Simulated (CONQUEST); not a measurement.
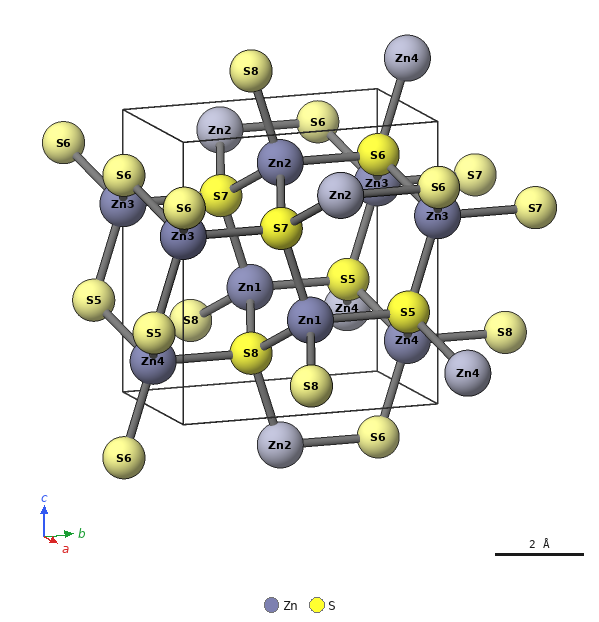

Fig. 1: The input geometry (ball-and-stick view of the cell of the calculation, seen slightly off an axis; neighbours outside the cell are drawn fainter; atoms are numbered from 1 in the order of the input).

# Density-of-states run, with input and output: ZnS

- system: ZnS (P6₃mc, 8 atoms in the cell)
- method: Kohn-Sham DFT of a periodic cell, LDA-VWN, PseudoDojo NC LDA, no spin polarisation (CONQUEST 1.3)

The structure derives from an entry of the Crystallography Open Database.

## Input file
```
IO.Title ZnS
IO.Coordinates coords.dat
IO.FractionalAtomicCoords T
IO.Iprint 2
IO.Iprint_init 1
General.NumberOfSpecies 2
General.PseudopotentialType hamann
General.FunctionalType -1007
General.DifferentFunctional T
AtomMove.TypeOfRun static
AtomMove.FullStress T
Grid.GridCutoff 120
DM.SolutionMethod diagon
Diag.MPMesh T
Diag.GammaCentred T
Diag.MPMeshX 6
Diag.MPMeshY 4
Diag.MPMeshZ 4
Diag.kT 0.00183747
minE.SCTolerance 1e-6
Diag.SmearingType 1
Diag.MPOrder 2
SC.MaxIters 100
IO.AtomChargeOutput T
IO.writeDOS T
IO.write_proj_DOS T
IO.DumpChargeDensity T
IO.DumpESPot T
%block ChemicalSpeciesLabel
1 65.390 Zn
2 32.070 S
%endblock
```

Hardware: 1 thread of Intel Xeon (Sapphire Rapids), 16 GiB of memory available, shared host.

Launch command:
```bash
Conquest, then PostProcessCQ with the Process lines added to Conquest_input
```

## Output
```
Simulation cell dimensions:     7.2017 a0 x    11.7806 a0 x    12.4738 a0

      Atomic coordinates (a0)
         Atom         X         Y         Z  Species
            1    0.0000    5.8903    4.1579        1
            2    3.6009    5.8903   10.3948        1
            3    0.0000    0.0000    8.3159        1
            4    3.6009    0.0000    2.0790        1
            5    0.0000   10.4258    4.1579        2
            6    3.6009   10.4258   10.3948        2
            7    0.0000    4.5355    8.3159        2
            8    3.6009    4.5355    2.0790        2

         Monkhorst-Pack mesh:   6 x   4 x   4 gamma-centred
        This calculation includes non-local pseudopotentials,
         with a maximum core radius of      6.17873674

    Job title: ZnS
    Job to be run: static calculation

    Ground state search:
      Support functions represented with PAO basis
      1:1 PAO to SF mapping
      Non-spin-polarised electrons
      Solving for the K matrix using diagonalisation
      Using order  2 Methfessel-Paxton smearing

    Integration grid size:     36 x   60 x   64

    Integration grid spacing:  0.200 a0 x 0.196 a0 x 0.195 a0

    Number of species:  2
    --------------------------------------------------------
    |   #  mass (au)  Charge (e)  SF Rad (a0)  NSF  Label  |
    --------------------------------------------------------
    |   1     65.390      20.000        6.402   19  Zn     |
    |   2     32.070       6.000        6.402   13  S      |
    --------------------------------------------------------
          SCF tolerance:                 0.00000100
          SCF iterations:               100

    LibXC version:  6. 2. 2
    Using the LDA functional Slater exchange
    Using the LDA functional Vosko, Wilk & Nusair (VWN5)

           radial cut-off to be used is taken to be max PAO cut-off radius for this species:    6.178737

           greatest ang. mom. for making density from PAOs:  2

           radial cut-off to be used is taken to be max PAO cut-off radius for this species:    6.083497

           greatest ang. mom. for making density from PAOs:  2
    Minimum blocs/proc is     2160. Maximum blocs/proc is     2160
    set_atom_dens: In set_atomic_density, electrons :     104.000000000000
 matrix_size & matrix_size_padH =          128         128

    Screened ion int: energy:    -753.692491230169 Ha

    new_SC_potl: Starting.  Tolerance:  0.10000E-05

    PulayMixSC: Starting Pulay mixing, A_up =  0.500 A_dn =  0.500
    PulayMixSC: Spin non-polarised calculation.
          Harris-Foulkes Energy            :      -880.169049501596987 Ha
          GroundState Energy (kT --> 0)    :      -880.169048061296053 Ha
          Free Energy (E-TS)               :      -880.169047581195855 Ha
          DFT Total Energy                 :      -880.000792567400481 Ha
          Total number of electrons        :       104.000000000001251
    PulayMixSC: Pulay iteration     1 residual:              0.15474E-02
          Harris-Foulkes Energy            :      -880.098403552059040 Ha
          GroundState Energy (kT --> 0)    :      -880.098401746358149 Ha
          Free Energy (E-TS)               :      -880.098401144457966 Ha
          DFT Total Energy                 :      -880.092215469457642 Ha
          Total number of electrons        :       104.000038520599887
    PulayMixSC: Pulay iteration     2 residual:              0.61825E-03
          Harris-Foulkes Energy            :      -880.095468411788943 Ha
          GroundState Energy (kT --> 0)    :      -880.095466005375556 Ha
          Free Energy (E-TS)               :      -880.095465203237723 Ha
          DFT Total Energy                 :      -880.095075166967263 Ha
          Total number of electrons        :       104.000056116199872
    PulayMixSC: Pulay iteration     3 residual:              0.28682E-03
          Harris-Foulkes Energy            :      -880.095089992286375 Ha
          GroundState Energy (kT --> 0)    :      -880.095088032525609 Ha
          Free Energy (E-TS)               :      -880.095087379272059 Ha
          DFT Total Energy                 :      -880.095089498277048 Ha
          Total number of electrons        :       104.000080353810020
    PulayMixSC: Pulay iteration     4 residual:              0.59236E-05
          Harris-Foulkes Energy            :      -880.095089730911468 Ha
          GroundState Energy (kT --> 0)    :      -880.095087735623451 Ha
          Free Energy (E-TS)               :      -880.095087070527484 Ha
          DFT Total Energy                 :      -880.095089622864293 Ha
          Total number of electrons        :       104.000080076575543
    PulayMixSC: Pulay iteration     5 residual:              0.28197E-05
          Harris-Foulkes Energy            :      -880.095089421224543 Ha
          GroundState Energy (kT --> 0)    :      -880.095087398920555 Ha
          Free Energy (E-TS)               :      -880.095086724819339 Ha
          DFT Total Energy                 :      -880.095089421025818 Ha
          Total number of electrons        :       104.000079893445630
    PulayMixSC: Pulay iteration     6 residual:              0.14979E-06
    PulayMixSC: Reached SCF tolerance of  0.14979E-06 after      6 iterations
      | Number of electrons      =       104.000080
      |* band energy as 2Tr[K.H] =      -142.965989239570547 Ha
      |  screened ion-ion energy =      -753.692491230168798 Ha
      |  Ha correction           =         5.232654327123879 Ha
      |  XC correction           =        11.330735515373693 Ha
      | GS Energy with kT -> 0   =      -880.095087398920555 Ha
      | Free Energy as E-TS      =      -880.095086724819339 Ha
      |* Harris-Foulkes energy   =      -880.095089421224543 Ha
      |* DFT total energy        =      -880.095089421025818 Ha
      |  estimated accuracy      =        -0.000000000198725 Ha
    get_E_and_F: Change in energy during last step of electronic optimisation:  0.30969E-06

    BIBLIOGRAPHY: Please consider citing the following references in the conquest.bib file

    CONQUEST:         Bowler2002pt, Miyazaki2004, Nakata2020
    Basis:            Bowler2019
    DM:               Bowler:2006xr
    Pseudopotentials: Hamann2013, Bowler2019
    XC references from LibXC:
      P. A. M. Dirac.,  Math. Proc. Cambridge Philos. Soc. 26, 376 (1930)

    Warnings written to file Conquest_warnings; please check
```

## File coords.dat
```
    7.2017462609     0.0000000000     0.0000000000
    0.0000000000    11.7805526609     0.0000000000
    0.0000000000     0.0000000000    12.4737904279
8
  0.0000000000   0.5000000000   0.3333333330 1 T T T
  0.5000000000   0.5000000000   0.8333333330 1 T T T
  0.0000000000   0.0000000000   0.6666666670 1 T T T
  0.5000000000   0.0000000000   0.1666666670 1 T T T
  0.0000000000   0.8850000000   0.3333333330 2 T T T
  0.5000000000   0.8850000000   0.8333333330 2 T T T
  0.0000000000   0.3850000000   0.6666666670 2 T T T
  0.5000000000   0.3850000000   0.1666666670 2 T T T
```

## File PostProcessCQ.log
```
CONQUEST charge density conversion and STM image simulation

D. R. Bowler (UCL) and A. Nakata (NIMS)

  Creating projected density of states (pDOS); also generating DOS

  Calculating density of states (DOS)
    Reading k-points from eigenvalues file, not setting from input file
    Fermi level:     -0.20008 Ha   (=    -5.444 eV)
  Reading bands between   -0.100E+13Ha and    0.100E+13Ha
  Bands     1 to   128 were written out by CONQUEST
  DOS lower limit set by user:     -0.80010 Ha
  DOS upper limit set by user:      0.19990 Ha
  Sigma set by user:     0.003000 Ha
  Dividing DOS into   501 bins of width     0.002048 Ha
 iDOS_low is    16.000000015999827
  DOS between      -0.812 Ha and Ef integrates to       72.000 electrons
  DOS between      -0.812 Ha and       0.212 Ha integrates to      106.230 electrons

  Calculating projected density of states (DOS)
    Resolving in l
    Producing pDOS for all atoms in cell
  Opening block file: hilbert_make_blk.dat
  Original run on        1 processors
  Results of integrating pDOS between      -0.812 and       0.212 Ha (electrons per atom).
       Atom       Total        l=0        l=1        l=2
          1      11.832      0.716      1.040     10.075
          2      11.832      0.716      1.040     10.075
          3      11.832      0.716      1.040     10.075
          4      11.832      0.716      1.040     10.075
          5       6.168      1.706      4.335      0.127
          6       6.168      1.706      4.335      0.127
          7       6.168      1.706      4.335      0.127
          8       6.168      1.706      4.335      0.127
  Integrated pDOS:      72.000 electrons
```

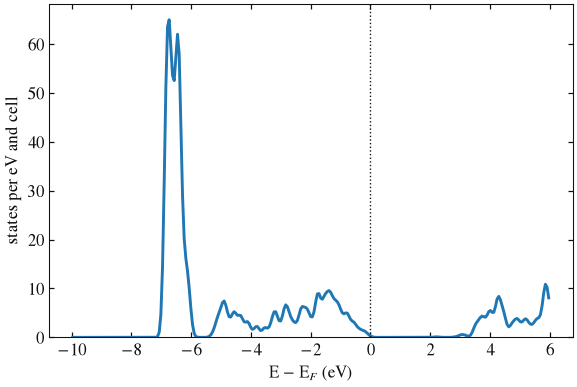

Fig. 2: Density of states from the levels on the mesh of the run, whose fine structure reflects that mesh, with energies from the Fermi level of the run. At the top of the window the curve may fall because the computed bands end.

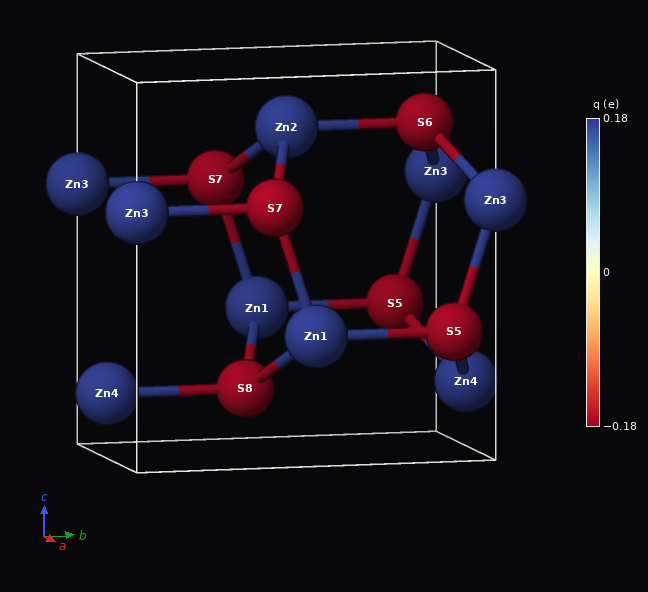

Fig. 3: Mulliken charges, as the colour of each atom (ball-and-stick view of the cell of the calculation, seen slightly off an axis; atoms are numbered from 1 in the order of the input). By element: Zn +0.17 and S −0.17 e.

## Summary

| quantity | value |
| --- | --- |
| outcome | converged |
| space group (tolerance 0.01 Å) | P6₃mc (186) |
| electrons treated | 104 |
| free energy | −23948.6073 eV |
| Fermi energy of the self-consistent step | −5.444 eV |
| gap on the k-point mesh | 2.24 eV |
| wall time | 37 s |
| peak memory | 0.62 GiB |

## Remarks

Further notes kept with the run: read_and_write: Functional in input file differs to pseudopotential but proceeding: -1007 -1012.
